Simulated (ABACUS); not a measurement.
## A series of single points on MgO

System: MgO (Fm-3m, 2 atoms in the cell).
Method: Kohn-Sham DFT of a periodic cell, PBE, PseudoDojo NC SR 0.4.1 PBE standard, no spin polarisation (ABACUS 3.10.1).

The 7 runs differ only in the geometry, by an even scaling of the cell at fixed fractional positions. The structure derives from a Materials Project entry.

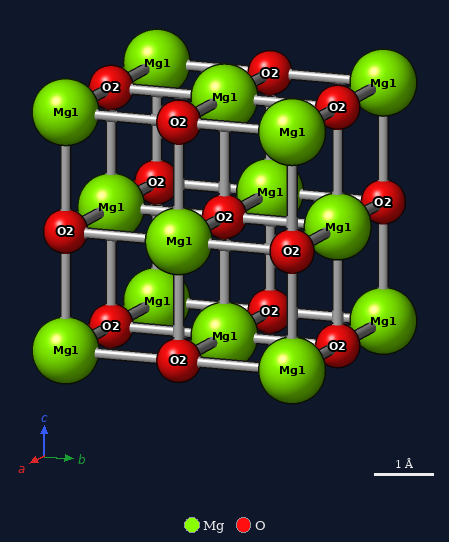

Figure 1. The structure of run 4 (ball-and-stick view of the cell 4 times as large as that of the calculation, set on its symmetry axes, seen slightly off an axis; atoms are numbered from 1 in the order of the input).

**Input of run 4**
```
INPUT_PARAMETERS
suffix              MgO
calculation         scf
basis_type          lcao
pseudo_dir          ./
orbital_dir         ./
symmetry            1
dft_functional      pbe
ecutwfc             100
pseudo_rcut         10
nspin               1
nbands              12
ks_solver           genelpa
smearing_method     fd
smearing_sigma      0.00367493
scf_thr             1e-07
scf_nmax            100
mixing_type         broyden
mixing_beta         0.7
cal_force           1
cal_stress          1
out_mul             1
```

**File STRU of run 4**
```
ATOMIC_SPECIES
Mg 24.3050 Mg.upf
O 15.9990 O.upf

NUMERICAL_ORBITAL
Mg_confined-atom_8au_3s2p1d.orb
O_confined-atom_6au_2s2p1d.orb

LATTICE_CONSTANT
1.8897261246

LATTICE_VECTORS
0.0000000000 2.0970013927 2.0970013927
2.0970013927 0.0000000000 2.0970013927
2.0970013927 2.0970013927 0.0000000000

ATOMIC_POSITIONS
Direct

Mg
0.0
1
0.0000000000 0.0000000000 0.0000000000 1 1 1

O
0.0
1
0.5000000000 0.5000000000 0.5000000000 1 1 1
```

**File KPT of run 4**
```
K_POINTS
0
Gamma
11 11 11 0 0 0
```

Command:
```bash
OMP_NUM_THREADS=1 mpirun -np 4 abacus > log
```

Run 3 differs from it as follows:
```diff
-0.0000000000 2.0970013927 2.0970013927
-2.0970013927 0.0000000000 2.0970013927
-2.0970013927 2.0970013927 0.0000000000
+0.0000000000 2.0829271338 2.0829271338
+2.0829271338 0.0000000000 2.0829271338
+2.0829271338 2.0829271338 0.0000000000
```

**Results, with one run withheld**

```tsv
run	volume per atom (Å³)	free energy per atom, from the lowest run given (meV)	pressure (GPa)	gap on the mesh (eV)
1	8.668	57.14	20.21	5.52
2	8.853	36.54	15.62	5.29
3	9.037	?	?	?
4	9.221	9.98	7.71	4.86
5	9.406	3.11	4.31	4.67
6	9.590	0.00	1.22	4.48
7	9.775	0.22	−1.58	4.31
```

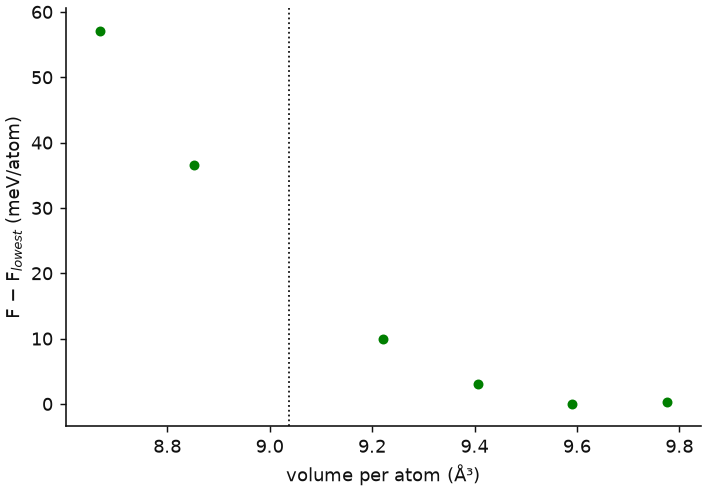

Figure 2. Free energy per atom of the runs given; the dotted line marks run 3.

Fit the runs given and predict run 3.

A cubic polynomial in V^(−2/3) (the Birch–Murnaghan form), fitted to the 6 runs given, misses them by at most 0.03 meV per atom. With x = V^(−2/3) − 0.22713 Å⁻², it reads F = 9.201 + 2813.4 x + 2.0806e+05 x² + 18122 x³ (meV per atom). At run 3 it gives 21.00 meV per atom, and the run itself gives 21.05. The slope of the fit gives a pressure −dF/dV of 11.47 GPa there, and the run prints 11.47 GPa. The fit has its minimum at 9.667 Å³ per atom, where V d²F/dV² gives 149 GPa: the bulk modulus at this level, since symmetry fixes the shape and the positions. The gap on the mesh goes, without turning, from 5.52 eV in run 1 to 4.31 eV in run 7; run 3 has 5.07 eV. These are gaps of this functional on this mesh, which can miss the band edges; they aren't the measured gap.

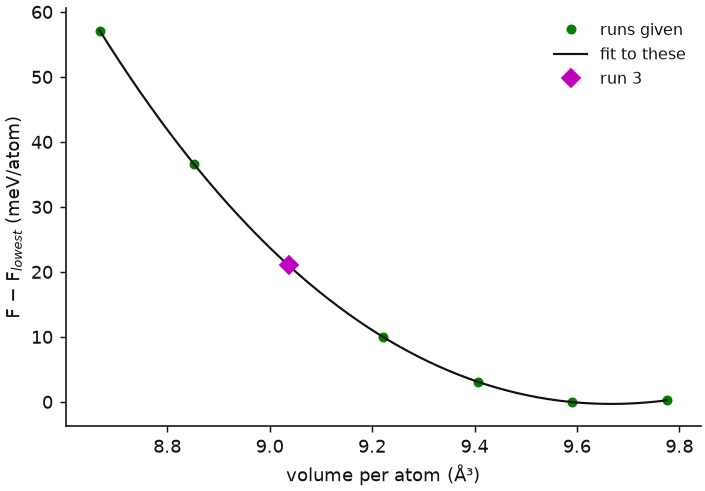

Figure 3. The fit and the withheld run.

**Some lines of the output (run 3)**
```
[...]
 E_Fermi        0.7922009351         10.7784466788
 E_Fermi        0.8354270336         11.3665679207
 E_Fermi        0.8077689962         10.9902610167
 E_Fermi        0.8063106428         10.9704191004
 E_Fermi        0.8061503064         10.9682376117
 E_Fermi        0.8062183692         10.9691636538
 E_Fermi        0.8062070731         10.9690099624
 E_Fermi        0.8062068588         10.9690070459
 E_KS(sigma->0) -152.0856710540      -2069.2317104877
 E_Fermi        0.8062069225         10.9690079130
 final etot is -2069.2317105 eV
 EFERMI = 10.969007913 eV
 TOTAL-PRESSURE: 114.683176 KBAR
 !FINAL_ETOT_IS -2069.2317104877383827 eV
```

Notes: Points of doubt noted for this run: home made orbitals.

Wall time of the runs with 2 atoms in the input: PBE single point, 3.9 s; PBE equation of state (6 runs), 3.9 to 4.7 s each. They ran on 4 MPI ranks of Intel Xeon Platinum 8581C (Emerald Rapids). The times give a sense of scale, and aren't a controlled comparison. The hosts were shared with other jobs.
